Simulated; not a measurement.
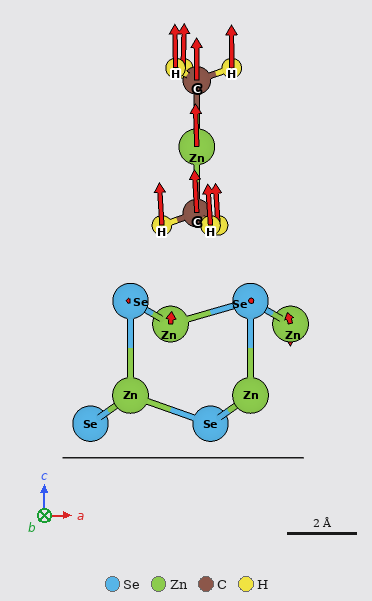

A constrained relaxation of a slab of composition Zn₉H₆C₂Se₈ (cut from the F-43m phase). The starting structure is drawn; red arrows show the displacements, at their true length.

Style: ball-and-stick. Shown: the cell of the calculation, outlined in the plane, without the vacuum (origin shifted), along the b axis.

Case: 1 ZnMe2 a cell, upright, over a hollow Zn-Se site. The slab is the (1 1 1) face of ZnSe with ZnMe2 on it. 8 atoms are held fixed.

Method: DFT PBE, scalar-relativistic, plane waves, PAW. Settings: plane-wave cutoff 420 eV; k-point mesh 2 × 2 × 1; occupations gaussian; smearing width 0.05 eV; no spin polarisation; dipole correction; atoms relaxed in a fixed cell; force threshold 0.04 eV/Å; at most 100 steps.

Describe the change and its energy.

The atom that moves furthest is an H atom (1.33 Å along the normal (+c)). By element the largest moves are H 1.33 Å, C 1.29 Å, Zn 1.28 Å, Se 0.14 Å. The cell doesn't change. Some distances before and after: Se–Zn 2.435 → 2.587 Å, Se–Zn 2.761 → 2.642 Å, Se–Zn 2.435 → 2.395 Å, Se–Zn 2.761 → 2.780 Å. Among the angles between lasting bonds that change: Se–Zn–Se 112.7° → 95.1°, Se–Zn–Se 112.7° → 127.6°, Se–Zn–Se 112.7° → 127.2°. After 13 accepted moves (15 points after the start) the energy has fallen by 0.394 eV per cell of the calculation. Largest force component left free by the constraints: 1.1 eV/Å at the start, 0.027 eV/Å at the end. The line search rejected the trial step at point 11 of the run, counted from 0. 1 step only repeated the SCF at the same geometry. The forces were under the threshold at step 10 (counted from 0), but the run went on from there. Cost: 2.8 min on 4 threads of Intel(R) Xeon(R) 6975P-C (Granite Rapids), on a shared host, peak memory 4.3 GiB.

Limits of the set-up: the periodic images lie only 8.1 Å apart, so the values are limited by the cell's size.
